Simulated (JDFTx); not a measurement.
**A series of single points on InRh**

System: InRh (2 atoms in the cell).
Method: Kohn-Sham DFT of a periodic cell, PBEsol, PseudoDojo-SR-PBEsol-0.4.1-standard, no spin polarisation (JDFTx 1.7.0 (patched build)).

The 7 runs differ only in the geometry, by an even scaling of the cell at fixed fractional positions. The structure derives from an entry of the Crystallography Open Database.

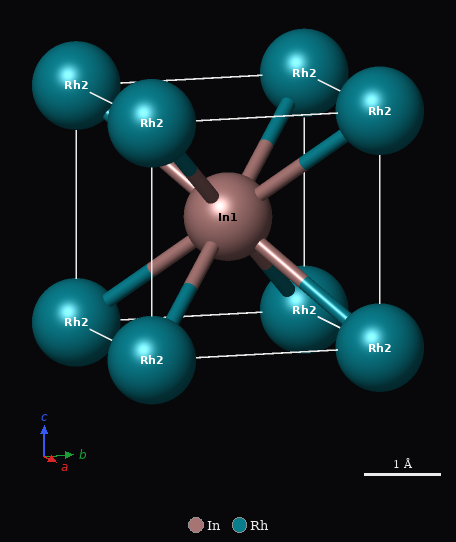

Figure 1. The structure of run 4 (ball-and-stick view of the cell of the calculation, seen slightly off an axis; atoms are numbered from 1 in the order of the input). An atom can appear more than once, as a periodic image.

## Input of run 4
```
lattice \
    6.0395646943     0.0000000000     0.0000000000 \
    0.0000000000     6.0395646943     0.0000000000 \
    0.0000000000     0.0000000000     6.0395646943
coords-type Lattice
ion In     0.5000000000     0.5000000000     0.5000000000 1
ion Rh     0.0000000000     0.0000000000     0.0000000000 1

ion-species pseudo/In.upf
ion-species pseudo/Rh.upf
elec-cutoff 44 352
elec-ex-corr gga-PBEsol
kpoint-folding 8 8 8
elec-smearing Fermi 0.0018374661
elec-n-bands 22
electronic-SCF nIterations 100 energyDiffThreshold 1e-09
electronic-minimize nIterations 30 energyDiffThreshold 1e-7
forces-output-coords Cartesian

dump-name run.$VAR
dump End Ecomponents EigStats BandEigs Kpoints Forces Stress
```

Command:
```bash
jdftx -c 1 -i InRh.in -o InRh.out
```

Lattice vectors (Å) and fractional positions of run 4:
```
   3.196000    0.000000    0.000000
   0.000000    3.196000    0.000000
   0.000000    0.000000    3.196000
In  0.500000  0.500000  0.500000
Rh  0.000000  0.000000  0.000000
```

Run 2 differs from it as follows:
```diff
-    6.0395646943     0.0000000000     0.0000000000 \
-    0.0000000000     6.0395646943     0.0000000000 \
-    0.0000000000     0.0000000000     6.0395646943
+    5.9579389491     0.0000000000     0.0000000000 \
+    0.0000000000     5.9579389491     0.0000000000 \
+    0.0000000000     0.0000000000     5.9579389491
```

## Results, with one run withheld

| run | volume per atom (Å³) | free energy per atom, from the lowest run given (meV) | pressure (GPa) |
| --- | --- | --- | --- |
| 1 | 15.343 | 32.03 | 11.75 |
| 2 | 15.670 | ? | ? |
| 3 | 15.996 | 2.43 | 3.00 |
| 4 | 16.323 | 0.00 | −0.65 |
| 5 | 16.649 | 4.54 | −3.86 |
| 6 | 16.976 | 15.24 | −6.70 |
| 7 | 17.302 | 31.36 | −9.20 |

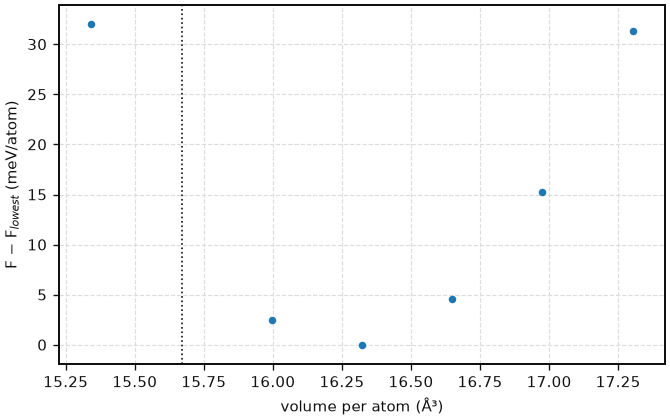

Figure 2. Free energy per atom of the runs given; the dotted line marks run 2.

What should run 2 give?

A cubic polynomial in V^(−2/3) (the Birch–Murnaghan form), fitted to the 6 runs given, misses them by at most 0.01 meV per atom. With x = V^(−2/3) − 0.15485 Å⁻², it reads F = 0.57306 − 1484.6 x + 8.1007e+05 x² + 3.112e+06 x³ (meV per atom). At run 2 it gives 12.74 meV per atom, and the run itself gives 12.78. The slope of the fit gives a pressure −dF/dV of 7.16 GPa there, and the run prints 7.11 GPa. The two needn't agree exactly: the fit is approximate, and the printed stress carries an error of its own. The fit has its minimum at 16.267 Å³ per atom, where V d²F/dV² gives 174 GPa: the bulk modulus at this level, since symmetry fixes the shape and the positions.

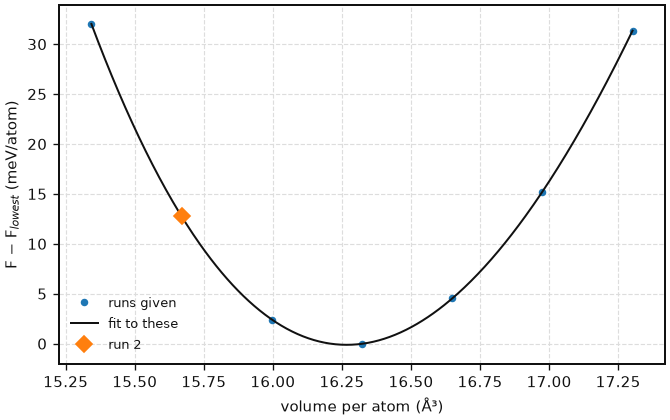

Figure 3. The fit and the withheld run.

## Some lines of the output (run 2)
```
[...]
unit cell volume = 211.489
     Etot =     -167.6342027347233170
        F =     -167.6345780178734515
	HOMO-LUMO gap: +0.002047
	Optical gap  : +0.031394 at state 27 ( [ +0.250000 +0.250000 +0.500000 ] spin 0 )
```

Cost: 7 timed runs behind this (PBEsol equation of state; inputs of 2 atoms) needed 92 s to 2.1 min of wall time each (median 2 min), on one thread of Arm Neoverse V1. The hosts were shared with other jobs, which can slow a run.
